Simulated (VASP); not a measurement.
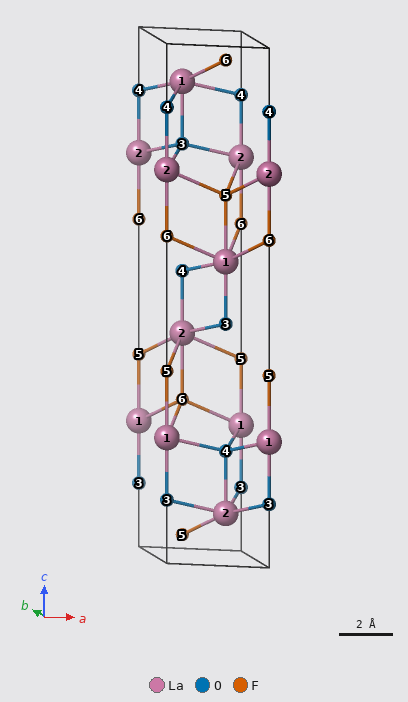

The structure as given in the input (ball-and-stick view of the cell 3 times as large as that of the calculation, set on its symmetry axes, seen slightly off an axis; atoms are numbered from 1 in the order of the input).

# Efg calculation of LaOF (part 1 of 2)

The run: efg calculation of LaOF (R-3m, 6 atoms in the cell). Method and program: Kohn-Sham DFT of a periodic cell, PBE, VASP PAW PBE potentials, recommended, no spin polarisation (VASP 6.6.1).

The structure derives from an entry of the Crystallography Open Database. The run did not end well. It belongs to a series of runs on one base structure; here: PAW files in place of LAPW.

## INCAR
```
ALGO = Fast
EDIFF = 1E-8
ENCUT = 520
GGA = PE
ISIF = 2
ISMEAR = -1
LASPH = True
LCHARG = False
LEFG = True
LREAL = False
LWAVE = False
NBANDS = 33
NELM = 100
PREC = Accurate
SIGMA = 0.02
```

## KPOINTS
```
k-points
0
Gamma
  7 7 7
```

## POSCAR
```
LaOF
1.0
    2.0264997918      1.1700002003      6.7400000000
   -2.0264997918      1.1700002003      6.7400000000
    0.0000000000     -2.3400004006      6.7400000000
La O F
2 2 2
Direct
    0.2421600000      0.2421600000      0.2421600000
    0.7578400000      0.7578400000      0.7578400000
    0.1222700000      0.1222700000      0.1222700000
    0.8777300000      0.8777300000      0.8777300000
    0.3699800000      0.3699800000      0.3699800000
    0.6300200000      0.6300200000      0.6300200000
```

Launch command:
```bash
cat potpaw_PBE.64/La/POTCAR potpaw_PBE.64/O/POTCAR potpaw_PBE.64/F/POTCAR > POTCAR
mpirun -np 1 vasp_std > vasp.out
```

## OSZICAR
```
N       E                     dE             d eps       ncg     rms          rms(c)
DAV:   1     0.634676985897E+03    0.63468E+03   -0.19655E+04  3136   0.228E+03
DAV:   2     0.143069551956E+03   -0.49161E+03   -0.44086E+03  3448   0.381E+02
DAV:   3    -0.254392014762E+02   -0.16851E+03   -0.16087E+03  4320   0.228E+02
DAV:   4    -0.508597378731E+02   -0.25421E+02   -0.25155E+02  5030   0.855E+01
DAV:   5    -0.521095571906E+02   -0.12498E+01   -0.12472E+01  5014   0.214E+01    0.145E+01
RMM:   6    -0.461959733835E+02    0.59136E+01   -0.37339E+01  4598   0.324E+01    0.591E+00
RMM:   7    -0.464734483093E+02   -0.27747E+00   -0.44714E+00  5023   0.950E+00    0.368E+00
RMM:   8    -0.464787381304E+02   -0.52898E-02   -0.10061E+00  4644   0.711E+00    0.846E-01
RMM:   9    -0.465098415619E+02   -0.31103E-01   -0.30217E-01  5453   0.242E+00    0.422E-01
RMM:  10    -0.465268192775E+02   -0.16978E-01   -0.18689E-01  5483   0.187E+00    0.307E-01
[... 80 further cycles ...]
RMM:  91    -0.465569183049E+02   -0.91892E-05   -0.14057E-04  4081   0.428E-02    0.612E-03
RMM:  92    -0.465569280273E+02   -0.97224E-05   -0.14393E-04  4031   0.416E-02    0.641E-03
RMM:  93    -0.465569364416E+02   -0.84143E-05   -0.12844E-04  4026   0.406E-02    0.685E-03
RMM:  94    -0.465569452148E+02   -0.87732E-05   -0.13015E-04  4010   0.395E-02    0.736E-03
RMM:  95    -0.465569528357E+02   -0.76208E-05   -0.11646E-04  3987   0.386E-02    0.778E-03
RMM:  96    -0.465569607697E+02   -0.79341E-05   -0.11773E-04  3970   0.375E-02    0.866E-03
RMM:  97    -0.465569676794E+02   -0.69096E-05   -0.10588E-04  3952   0.366E-02    0.899E-03
RMM:  98    -0.465569748386E+02   -0.71593E-05   -0.10653E-04  3937   0.357E-02    0.943E-03
RMM:  99    -0.465569811756E+02   -0.63369E-05   -0.96591E-05  3910   0.346E-02    0.987E-03
RMM: 100    -0.465569876046E+02   -0.64290E-05   -0.96214E-05  3889   0.338E-02
   1 F= -.46556988E+02 E0= -.46556988E+02  d E =-.408625E-11
```

## Parts of OUTCAR
```
EDIFF = 1E-8
   ENCUT = 520
   GGA = PE
   ISIF = 2
   ISMEAR = -1
   LASPH = True
   LREAL = False
   NELM = 100
   PREC = Accurate

 ion  position               nearest neighbor table
   1  0.242  0.242  0.242-   4 2.42   4 2.42   4 2.42   3 2.42   5 2.58   6 2.59   6 2.59   6 2.59

   2  0.758  0.758  0.758-   3 2.42   3 2.42   3 2.42   4 2.42   6 2.58   5 2.59   5 2.59   5 2.59

   3  0.122  0.122  0.122-   2 2.42   2 2.42   2 2.42   1 2.42
   4  0.878  0.878  0.878-   1 2.42   1 2.42   1 2.42   2 2.42
   5  0.370  0.370  0.370-   1 2.58   2 2.59   2 2.59   2 2.59
   6  0.630  0.630  0.630-   2 2.58   1 2.59   1 2.59   1 2.59

  LATTYP: Found a trigonal (rhomboedric) cell.
 ALAT       =     7.1346479854
 COS(alpha) =     0.8386466370

  Lattice vectors:

 A1 = (   2.0264997918,   1.1700002003,   6.7400000000)
 A2 = (  -2.0264997918,   1.1700002003,   6.7400000000)
 A3 = (   0.0000000000,  -2.3400004006,   6.7400000000)

Analysis of symmetry for initial positions (statically):
=====================================================================
 Subroutine PRICEL returns:
 Original cell was already a primitive cell.

 Routine SETGRP: Setting up the symmetry group for a
 trigonal (rhombohedral) supercell.

 Subroutine GETGRP returns: Found 12 space group operations
 (whereof 12 operations were pure point group operations)
 out of a pool of 12 trial point group operations.

The static configuration has the point symmetry D_3d.

Analysis of symmetry for dynamics (positions and initial velocities):
=====================================================================
 Subroutine PRICEL returns:
 Original cell was already a primitive cell.

 Routine SETGRP: Setting up the symmetry group for a
 trigonal (rhombohedral) supercell.

 Subroutine GETGRP returns: Found 12 space group operations
 (whereof 12 operations were pure point group operations)
 out of a pool of 12 trial point group operations.

The dynamic configuration has the point symmetry D_3d.

 Subroutine INISYM returns: Found 12 space group operations
 (whereof 12 operations are pure point group operations),
 and found     1 'primitive' translations

----------------------------------------------------------------------------------------

                                     Primitive cell

  volume of cell :      95.8834

  direct lattice vectors                    reciprocal lattice vectors
     2.026499792  1.170000200  6.740000000     0.246730842  0.142450118  0.049455984
    -2.026499792  1.170000200  6.740000000    -0.246730842  0.142450118  0.049455984
     0.000000000 -2.340000401  6.740000000     0.000000000 -0.284900236  0.049455984

  length of vectors
     7.134647985  7.134647985  7.134647985     0.289160922  0.289160922  0.289160922

  position of ions in fractional coordinates (direct lattice)
     0.242160000  0.242160000  0.242160000
     0.757840000  0.757840000  0.757840000
     0.122270000  0.122270000  0.122270000
     0.877730000  0.877730000  0.877730000
     0.369980000  0.369980000  0.369980000
     0.630020000  0.630020000  0.630020000

  ion indices of the primitive-cell ions
   primitive index   ion index
                 1           1
                 2           2
                 3           3
                 4           4
                 5           5
                 6           6

----------------------------------------------------------------------------------------

 KPOINTS: k-points

Automatic generation of k-mesh.
 Grid dimensions read from file:
 generate k-points for:    7    7    7

 Generating k-lattice:

  Cartesian coordinates                     Fractional coordinates (reciprocal lattice)
     0.035247263  0.020350017  0.007065141     0.142857143  0.000000000 -0.000000000
    -0.035247263  0.020350017  0.007065141     0.000000000  0.142857143 -0.000000000
     0.000000000 -0.040700034  0.007065141    -0.000000000 -0.000000000  0.142857143

  Length of vectors
     0.041308703  0.041308703  0.041308703

  Shift w.r.t. Gamma in fractional coordinates (k-lattice)
     0.000000000  0.000000000  0.000000000

 Subroutine IBZKPT returns following result:
 ===========================================

 Found     44 irreducible k-points:

 Following reciprocal coordinates:
            Coordinates               Weight
  0.000000  0.000000  0.000000      1.000000
  0.142857 -0.000000  0.000000      6.000000
  0.285714 -0.000000  0.000000      6.000000
  0.428571 -0.000000  0.000000      6.000000
  0.142857  0.142857  0.000000      6.000000
  0.285714  0.142857  0.000000     12.000000
  0.428571  0.142857 -0.000000     12.000000
 -0.428571  0.142857 -0.000000     12.000000
 -0.285714  0.142857  0.000000     12.000000
 -0.142857  0.142857  0.000000      6.000000
  0.285714  0.285714  0.000000      6.000000
  0.428571  0.285714  0.000000     12.000000
 -0.428571  0.285714 -0.000000     12.000000
 -0.285714  0.285714  0.000000      6.000000
  0.428571  0.428571  0.000000      6.000000
 -0.428571  0.428571  0.000000      6.000000
  0.142857  0.142857  0.142857      2.000000
  0.285714  0.142857  0.142857      6.000000
  0.428571  0.142857  0.142857      6.000000
 -0.428571  0.142857  0.142857      6.000000
 -0.285714  0.142857  0.142857      6.000000
 -0.142857  0.142857  0.142857      6.000000
  0.285714  0.285714  0.142857      6.000000
  0.428571  0.285714  0.142857     12.000000
 [... further k-points ...]
   k-points           NKPTS =     44   k-points in BZ     NKDIM =     44   number of bands    NBANDS=     33
   number of dos      NEDOS =    301   number of ions     NIONS =      6
   total plane-waves  NPLWV = 157464
   dimension x,y,z NGX =    54 NGY =   54 NGZ =   54
   dimension x,y,z NGXF=   108 NGYF=  108 NGZF=  108
   ions per type =               2   2   2
   NGX,Y,Z   is equivalent  to a cutoff of  12.58, 12.58, 12.58 a.u.
   NGXF,Y,Z  is equivalent  to a cutoff of  25.17, 25.17, 25.17 a.u.
 SYSTEM =  unknown system
   PREC   = accura    normal or accurate (medium, high low for compatibility)
   ISTART =      0    job   : 0-new  1-cont  2-samecut
   ICHARG =      2    charge: 1-file 2-atom 10-const
   ISPIN  =      1    spin polarized calculation?
   LNONCOLLINEAR =      F non collinear calculations
   LSORBIT =      F    spin-orbit coupling
   LASPH  =      T    aspherical Exc in radial PAW
   ENCUT  =  520.0 eV  38.22 Ry    6.18 a.u.  13.27 13.27 13.27*2*pi/ulx,y,z
   NELM   =    100;   NELMIN=  2; NELMDL= -5     # of ELM steps
   EDIFF  = 0.1E-07   stopping-criterion for ELM
   LREAL  =      F    real-space projection
   EDIFFG = 0.1E-06   stopping-criterion for IOM
   NSW    =      0    number of steps for IOM
   IBRION =     -1    ionic relax: 0-MD 1-quasi-New 2-CG
   NFREE  =      0    steps in history (QN), initial steepest desc. (CG)
   ISIF   =      2    stress and relaxation
   ISYM   =      2    0-nonsym 1-usesym 2-fastsym
   POTIM  = 0.5000    time-step for ionic-motion
   TEBEG  =    0.0;   TEEND  =   0.0 temperature during run
   PSTRESS=    0.0 pullay stress
   NELECT =      48.0000    total number of electrons
   NUPDOWN=      -1.0000    fix difference up-down
   EMIN   =  10.00;   EMAX   =-10.00  energy-range for DOS
   EFERMI =   0.00;   METHOD = LEGACY
   ISMEAR =    -1;   SIGMA  =   0.02  broadening in eV -4-tet -1-fermi 0-gaus
   EFERMI_NEDOS =   21; number of points for ismear=-14 and -15
   IALGO  =     68    algorithm
   IMIX   =      4    mixing-type and parameters
     AMIX     =   0.40;   BMIX     =  1.00
     AMIX_MAG =   1.60;   BMIX_MAG =  1.00
  volume/ion in A,a.u.               =      15.98       107.84
  Fermi-wavevector in a.u.,A,eV,Ry     =   1.299892  2.456440 22.990035  1.689720
  Thomas-Fermi vector in A             =   2.431127
   LORBIT       =      0    0 simple, 1 ext, 2 COOP (PROOUT), +10 PAW based schemes
   GGA     = PE    functional components
   LHFCALC =     F    Hartree Fock is set to
   AEXX    =    0.0000 exact exchange contribution
   IVDW    =     0    specifies the selected vdW correction
   LEPSILON=     F    determine dielectric tensor
   LRPA    =     F    only Hartree local field effects (RPA)
 non-spin polarized calculation
 RMM-DIIS sequential band-by-band and
  energy-cutoff  :      520.00
  volume of cell :       95.88
 maximum number of plane-waves:      2608
 NGX is ok and might be reduce to    54
   NGX = 27   NGY = 27   NGZ = 27

 number of electron      48.0000004 magnetization

 Free energy of the ion-electron system (eV)
  ---------------------------------------------------
  ext. energy  EPLUGINS =         0.00000000
  ---------------------------------------------------
  free energy    TOTEN  =       -46.55698760 eV

  energy without entropy =      -46.55698760  energy(sigma->0) =      -46.55698760

 E-fermi :   5.2443     XC(G=0): -10.0252     alpha+bet :-14.7559

 val. band max:        4.7643253316   @ k =  -0.2857   0.2857   0.0000
 cond. band min:       9.1262208733   @ k =  -0.2857   0.2857   0.0000
 fundamental gap:      4.3618955417
 Fermi energy:         5.2442967296
```

The VASP run behind this (6 atoms in its input) lasted 30 min of wall time on one MPI rank of Intel Xeon 6975P-C (Granite Rapids). The host was shared with other jobs.
